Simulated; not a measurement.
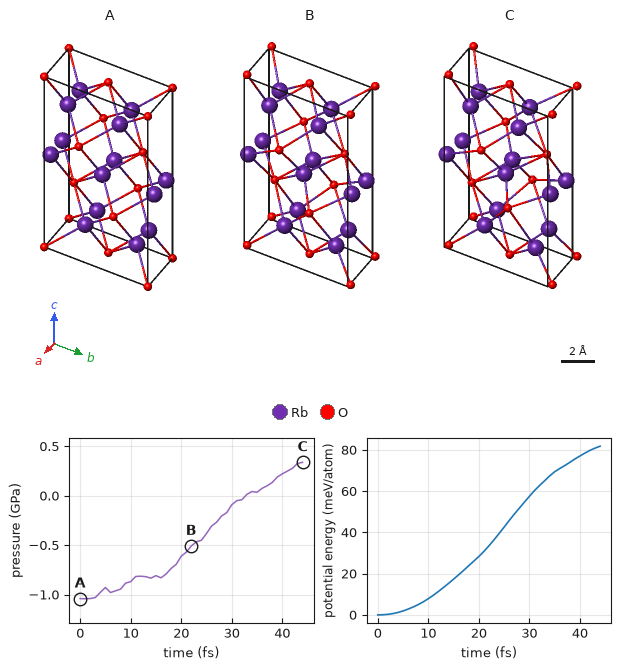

First-principles dynamics of an 18-atom cell of Rb$_{2}$O (set up in Pnnm), 44 fs long. Frames (A at 0 fs, B at 22 fs, C at 44 fs) and the history of the run. The picture is a ball-and-stick view of the simulation cell, seen slightly off an axis. Bonds to atoms that aren't drawn are left out.

These are results of DFT PBEsol, scalar-relativistic, plane waves, PAW, not measurements. Set-up: plane-wave cutoff 420 eV; k-point mesh 2 × 2 × 1; Fermi-Dirac smearing 0.103 eV; volume 1.04 times that of the reference cell; Langevin thermostat (NVT); set temperature 1200 K; time step 1 fs; friction 0.02 per fs.

Input
```yaml
crystal:
  lattice:
    - [0.0, 6.8463591807, 0.0]
    - [4.8595068325, 0.0, 4.8334503787]
    - [4.8595068325, 0.0, -9.6669007574]
  atoms:
    - { symbol: Rb, position: [0.74949252, 0.3353844933, 0.1676922467] }
    - { symbol: Rb, position: [0.74949252, 0.6687178267, 0.8343589133] }
    - { symbol: Rb, position: [0.74949252, 0.00205116, 0.50102558] }
    - { symbol: Rb, position: [0.25050748, 0.3312821733, 0.1656410867] }
    - { symbol: Rb, position: [0.25050748, 0.6646155067, 0.8323077533] }
    - { symbol: Rb, position: [0.25050748, 0.99794884, 0.49897442] }
    - { symbol: Rb, position: [0.24949252, 0.8312821733, 0.1656410867] }
    - { symbol: Rb, position: [0.24949252, 0.1646155067, 0.8323077533] }
    - { symbol: Rb, position: [0.24949252, 0.49794884, 0.49897442] }
    - { symbol: Rb, position: [0.75050748, 0.1687178267, 0.8343589133] }
    - { symbol: Rb, position: [0.75050748, 0.50205116, 0.50102558] }
    - { symbol: Rb, position: [0.75050748, 0.8353844933, 0.1676922467] }
    - { symbol: O, position: [0.0, 0.0, 0.0] }
    - { symbol: O, position: [0.0, 0.3333333333, 0.6666666667] }
    - { symbol: O, position: [0.0, 0.6666666667, 0.3333333333] }
    - { symbol: O, position: [0.5, 0.5, 0.0] }
    - { symbol: O, position: [0.5, 0.8333333333, 0.6666666667] }
    - { symbol: O, position: [0.5, 0.1666666667, 0.3333333333] }
basis:
  ecutwfc: 420
kpoints:
  mp_grid: { grid: [2, 2, 1], shift: [0.5, 0.5, 0.0] }
hamiltonian:
  xc: pbesol
scf:
  occupations: { method: fermi_dirac, width: 0.1034 }
  lower_state_search: "off"
  convergence: { dr2_threshold: 1.0e-07 }
output:
  forces: true
  stress: true
md:
  timestep: 1.0
  n_steps: 44
  ensemble: nvt_langevin
  temperature: 1200.0
  initial_velocities: maxwell_boltzmann
  seed: 85491
  friction: 0.02
```

Command:
```bash
dft run input.yaml --threads 4 --pin off --max-ram 5120MiB --backend cpu --events-out ev --progress --plain --runs-dir out
```

> What do the frames and curves show?

In the second half of the run the atoms are, in the root-mean-square, this far from where they began (common drift taken out): O 0.33 Å, Rb 0.17 Å. The run lasts only 44 fs, too short to tell vibration from diffusion. Over the second half the temperature averages 962 K (spread ±78 K). The potential energy still changes at the end, so equilibrium isn't shown. The potential energy in the second half lies on average 62.0 meV per atom above the first frame. The mean pressure there is 0.0 GPa.

Cost: the PBEsol dynamics run behind this (18 atoms in its input) needed 83 s (wall time) on 4 threads (processor not recorded). The program was a development build.
